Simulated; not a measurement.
A series of calculations on TiPd

## 1. Relaxation

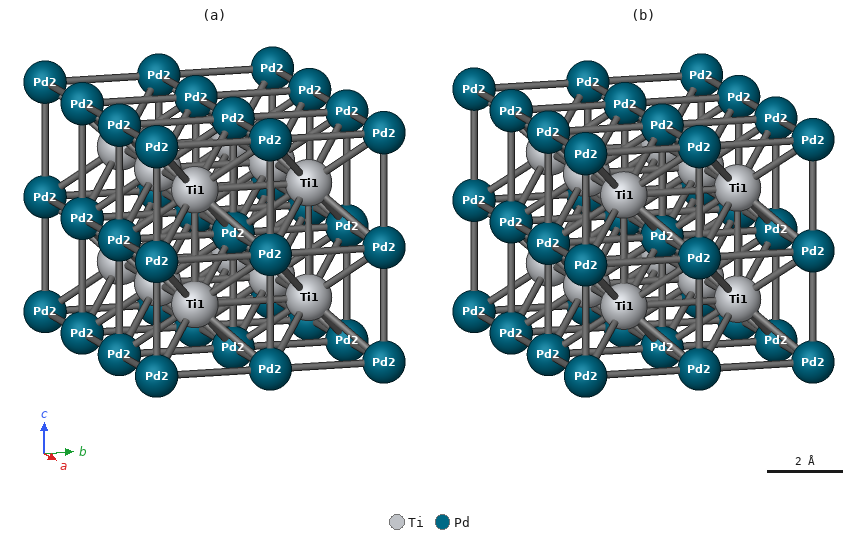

The structure of solid TiPd (set up in P4/mmm) before (left) and after (right) a relaxation, at one scale.

Style: ball-and-stick. Shown: the cell of the calculation, repeated 3 × 2 × 2 with one cell outlined, slightly off an axis.

Case: biaxial strain in the a-b plane of +1.5 %; c and atoms relaxed.

Theory: DFT r2SCAN, scalar-relativistic, plane waves, PAW. Settings: plane-wave cutoff 500 eV; k-point mesh 16 × 16 × 16; occupations gaussian; smearing width 0.1 eV; no spin polarisation; cell relaxed at fixed a, b, gamma; force threshold 0.008 eV/Å; at most 40 steps.

**Summarise the run.**

No atom moves by more than 0.005 Å relative to the cell. Cell: a = b unchanged at 3.203 Å, c 3.127 → 3.032 Å (−3.0 %). Volume −3.0 %. Among the contacts that change: Ti1–Ti1 3.127 → 3.032 Å, Pd2–Pd2 3.127 → 3.032 Å, Ti1–Pd2 2.752 → 2.725 Å. The space group stays P4/mmm (No. 123). After 4 accepted moves (6 points after the start) the energy has fallen by 12.7 meV per cell of the calculation. All forces vanish by symmetry, so only the cell relaxes. Pressure: −3.32 GPa at the start and 1.45 GPa at the end. The SCF was repeated twice at an unchanged geometry on a basis and grid sized afresh for the cell, which shifted the energy by 1.0 meV per cell of the calculation at most.

## 2. Relaxation

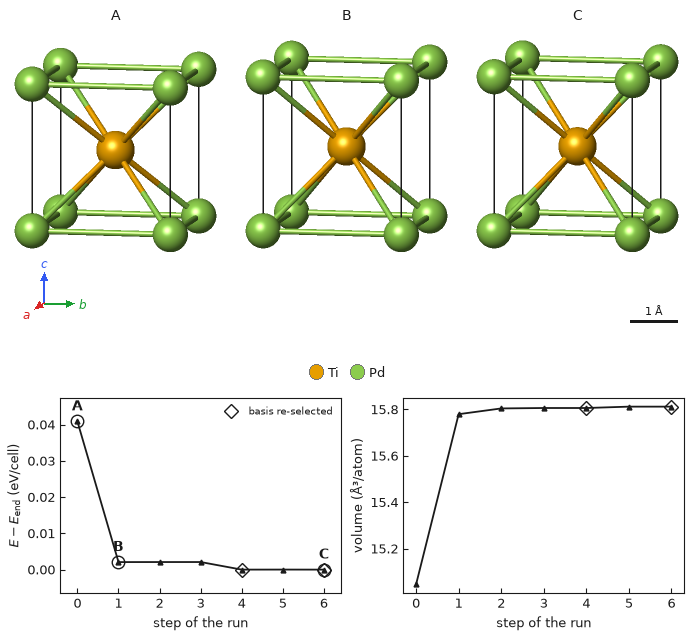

Frames of a relaxation of crystalline TiPd (set up in P4/mmm), marked on the history of the run. The picture is a ball-and-stick view of the cell of the calculation, seen slightly off an axis.

Case: biaxial strain in the a-b plane of -3.0 %; c and atoms relaxed.

Method: DFT r2SCAN, scalar-relativistic, plane waves, PAW. (plane-wave cutoff 500 eV; k-point mesh 16 × 16 × 16; occupations gaussian; smearing width 0.1 eV; no spin polarisation; cell relaxed at fixed a, b, gamma; force threshold 0.008 eV/Å; at most 40 steps)

What happens along the run?

The energy falls by 40.9 meV per cell of the calculation in 4 accepted moves (6 points after the start). All forces vanish by symmetry, so only the cell relaxes. Pressure: 7.61 GPa at the start and −1.62 GPa at the end. The SCF was repeated twice at an unchanged geometry on a basis and grid sized afresh for the cell, which shifted the energy by 2.1 meV per cell of the calculation at most. No atom moves by more than 0.005 Å relative to the cell. The volume changes by +5.1 %, with a = b unchanged at 3.061 Å, c 3.212 → 3.376 Å (+5.1 %). Some distances before and after: Pd–Ti 2.695 → 2.745 Å. The space group stays P4/mmm (No. 123). Energy changes below include the shifts from bases selected anew. From step 0 to 1: volume +4.9 %, energy −38.8 meV per cell of the calculation. From step 1 to 6: volume +0.2 %, energy −2.1 meV per cell of the calculation.

```csv
step,"E − E(0), meV/atom","pressure, GPa","volume, Å³/atom",note
0,0.00,7.61,15.046,
1,-19.40,-1.30,15.779,
2,-19.39,-1.57,15.804,
3,-19.39,-1.59,15.806,
4,-20.44,-1.56,15.806,"same geometry, new basis"
5,-20.43,-1.62,15.812,
6,-20.44,-1.62,15.812,"same geometry, new basis"
```

## 3. A change

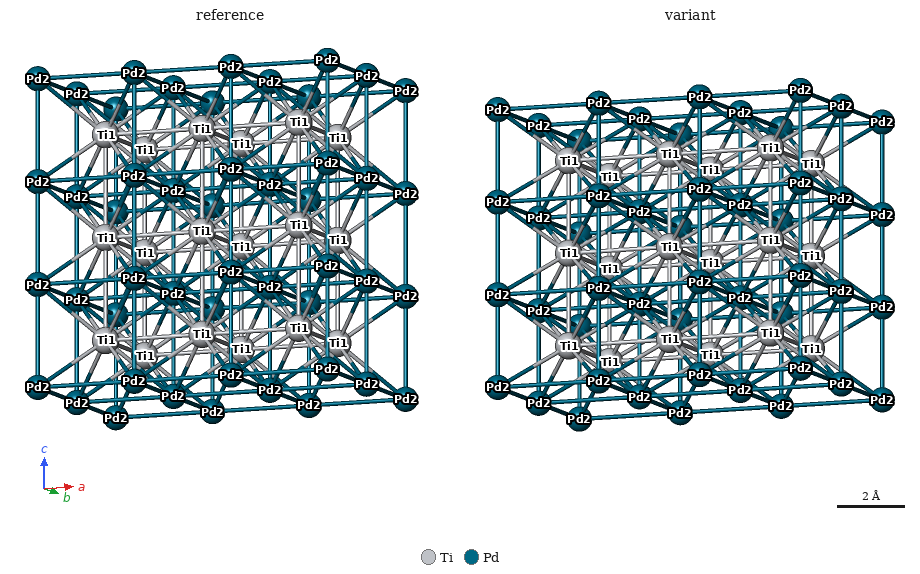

Left: crystalline TiPd (set up in Pm-3m). Right: the same structure after one change, at the same scale. Style: ball-and-stick. Shown: the cell of the calculation, repeated 3 × 2 × 3 with one cell outlined, from a free direction.

Method: DFT r2SCAN, scalar-relativistic, plane waves, PAW. (plane-wave cutoff 500 eV; k-point mesh 16 × 16 × 16; occupations gaussian; smearing width 0.1 eV; no spin polarisation)

What distinguishes the right structure from the left one?

Biaxial strain in the a–b plane, +4.5 %, is applied. The c axis and the atoms are relaxed.

What does the change do?

Energy change: −22.2 meV per atom. The pressure goes from 0.0 to 2.0 GPa. The principal stresses (compression positive) are 0.0 GPa along c and 3.0 GPa across it. Cell: a = b 3.155 → 3.297 Å (+4.5 %), c 3.155 → 2.839 Å (−10.0 %). Volume −1.7 %. No atom moves by more than 0.005 Å relative to the cell. Some distances before and after: Ti–Ti 3.155 → 2.839 to 3.297 Å, Pd–Pd 3.155 → 2.839 to 3.297 Å. The space group (tolerance 0.01 Å) goes from Pm-3m (No. 221) to P4/mmm (No. 123).

## 4. Series

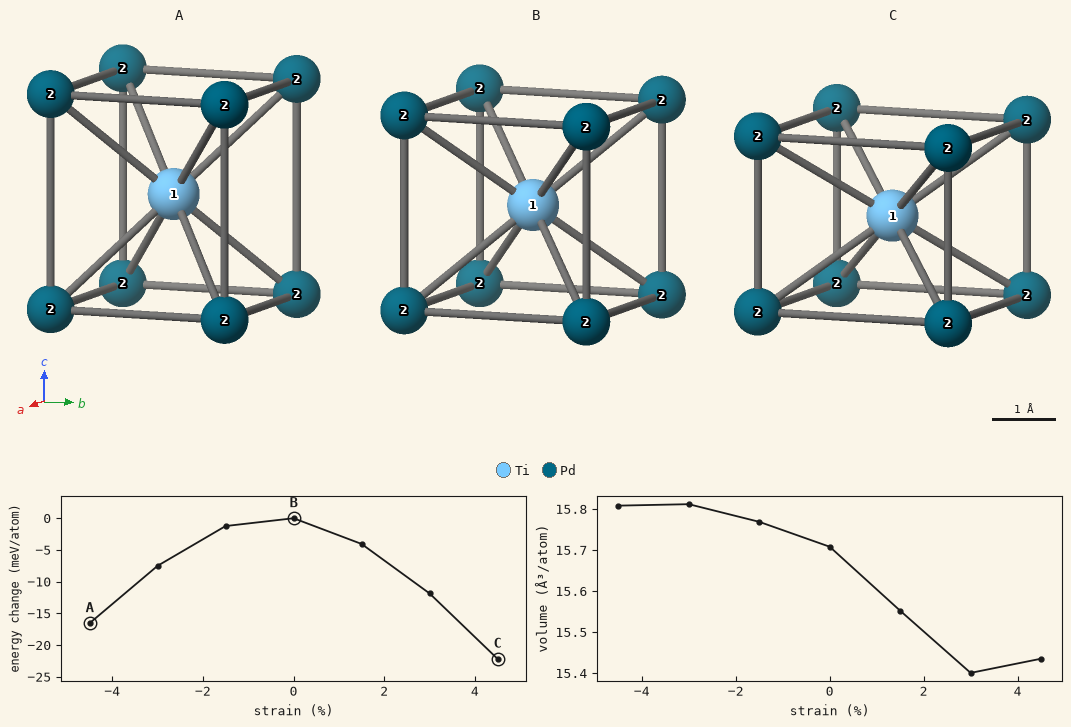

Members of a series of calculations on a crystal of TiPd (set up in Pm-3m), marked on the first curve. A ball-and-stick model of the cell of the calculation, seen slightly off an axis.

Computed with an electronic-structure code, DFT r2SCAN, scalar-relativistic, plane waves, PAW. Set-up: plane-wave cutoff 500 eV; k-point mesh 16 × 16 × 16; occupations gaussian; smearing width 0.1 eV; no spin polarisation.

Which kind of strain is it, and how does the structure respond?

Answer. Biaxial strain in the a–b plane, c and atoms relaxed. A (strain −4.5 %): energy change −16.5 meV/atom, volume 15.81 Å³ per atom. B (strain 0.0 %): energy change 0.0 meV/atom, volume 15.71 Å³ per atom. C (strain 4.5 %): energy change −22.2 meV/atom, volume 15.44 Å³ per atom. The rest compares A with C. The volume changes by −2.4 %, with a = b 3.013 → 3.297 Å (+9.4 %), c 3.482 → 2.839 Å (−18.5 %). Among the bonded contacts that change: Ti–Ti 3.482 → 2.839 Å, Pd–Pd 3.482 → 2.839 Å, Ti–Ti 3.013 → 3.297 Å.

Wall time of the runs with 2 atoms in the input, where recorded: r2SCAN single point, 11 s on one thread of Arm Neoverse V1; r2SCAN cell relaxation (6 runs), 96 s to 2.7 min each on one thread of Intel Xeon 6975P-C (Granite Rapids). Launch command: `dft run input.yaml --threads 1 --pin off --max-ram 2560MiB --backend cpu --events-out ev --progress --plain --runs-dir out`. Each time covers all that its run computed. The hosts were shared with other jobs. The program was a development build.
